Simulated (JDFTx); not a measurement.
# A series of single points on Mg

System: Mg (Fm-3m, 1 atom in the cell).
Method: Kohn-Sham DFT of a periodic cell, PBE, PseudoDojo-SR-PBE-0.5-standard, no spin polarisation (JDFTx 1.7.0 (patched build)).

The 7 runs differ only in the geometry, by an even scaling of the cell at fixed fractional positions. The structure derives from a Materials Project entry.

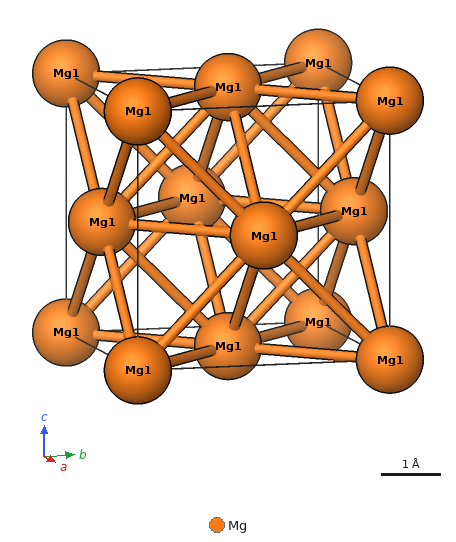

Figure 1. The structure of run 4 (ball-and-stick view of the cell 4 times as large as that of the calculation, set on its symmetry axes, seen slightly off an axis; atoms are numbered from 1 in the order of the input).

## Input of run 4
```
lattice \
    0.0000000000     4.2410291935     4.2410291935 \
    4.2410291935     0.0000000000     4.2410291935 \
    4.2410291935     4.2410291935     0.0000000000
coords-type Lattice
ion Mg     0.0000000000     0.0000000000     0.0000000000 1

ion-species pseudo/Mg.upf
elec-cutoff 42
elec-ex-corr gga-PBE
kpoint-folding 10 10 10
elec-smearing Fermi 0.0018374661
elec-n-bands 10
electronic-SCF nIterations 100 energyDiffThreshold 1e-08
electronic-minimize nIterations 30 energyDiffThreshold 1e-7
forces-output-coords Cartesian

dump-name run.$VAR
dump End Ecomponents EigStats BandEigs Kpoints Forces Stress
```

Command:
```bash
jdftx -c 1 -i Mg.in -o Mg.out
```

Run 2 differs from it as follows:
```diff
-    0.0000000000     4.2410291935     4.2410291935 \
-    4.2410291935     0.0000000000     4.2410291935 \
-    4.2410291935     4.2410291935     0.0000000000
+    0.0000000000     4.1837109618     4.1837109618 \
+    4.1837109618     0.0000000000     4.1837109618 \
+    4.1837109618     4.1837109618     0.0000000000
```

## Results, with one run withheld

```csv
run,volume per atom (Å³),"free energy per atom, from the lowest run given (meV)",pressure (GPa)
1,21.251,19.78,3.57
2,21.703,?,?
3,22.155,5.01,1.68
4,22.607,1.40,0.86
5,23.059,0.00,0.12
6,23.512,0.60,−0.57
7,23.964,3.02,−1.17
```

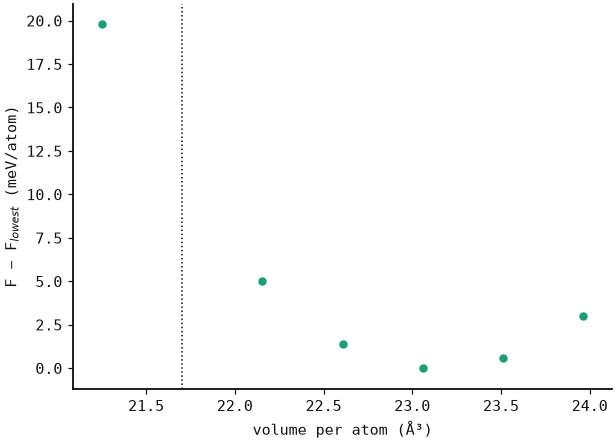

Figure 2. Free energy per atom of the runs given; the dotted line marks run 2.

Estimate the energy of run 2 from the others.

A cubic polynomial in V^(−2/3) (the Birch–Murnaghan form), fitted to the 6 runs given, misses them by under 0.01 meV per atom. With x = V^(−2/3) − 0.12463 Å⁻², it reads F = 0.81714 + 1141.4 x + 3.8181e+05 x² − 38830 x³ (meV per atom). At run 2 it gives 11.05 meV per atom, and the run itself gives 11.06. The slope of the fit gives a pressure −dF/dV of 2.60 GPa there, and the run prints 2.58 GPa. The fit has its minimum at 23.143 Å³ per atom, where V d²F/dV² gives 35.6 GPa: the bulk modulus at this level, since symmetry fixes the shape and the positions.

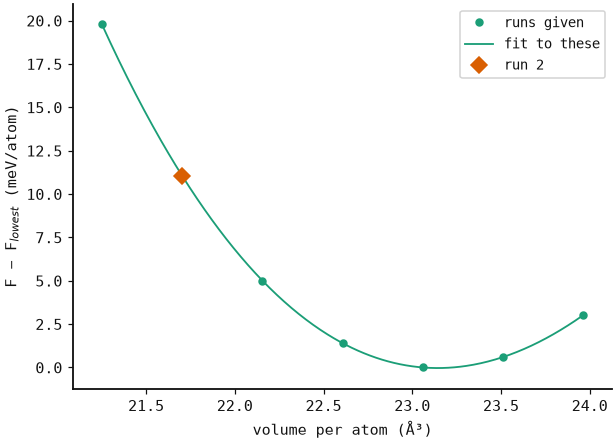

Figure 3. The fit and the withheld run.

## Some lines of the output (run 2)
```
[...]
unit cell volume = 146.459
     Etot =      -59.3952923555977179
        F =      -59.3954367050068868
	HOMO-LUMO gap: +0.004485
	Optical gap  : +0.018956 at state 25 ( [ +0.000000 +0.300000 -0.400000 ] spin 0 )
```

Timing: 7 timed runs behind this (PBE equation of state) took 21 to 22 s of wall time each (median 21 s), on one thread of Arm Neoverse V1. The hosts were shared with other jobs, which can slow a run.
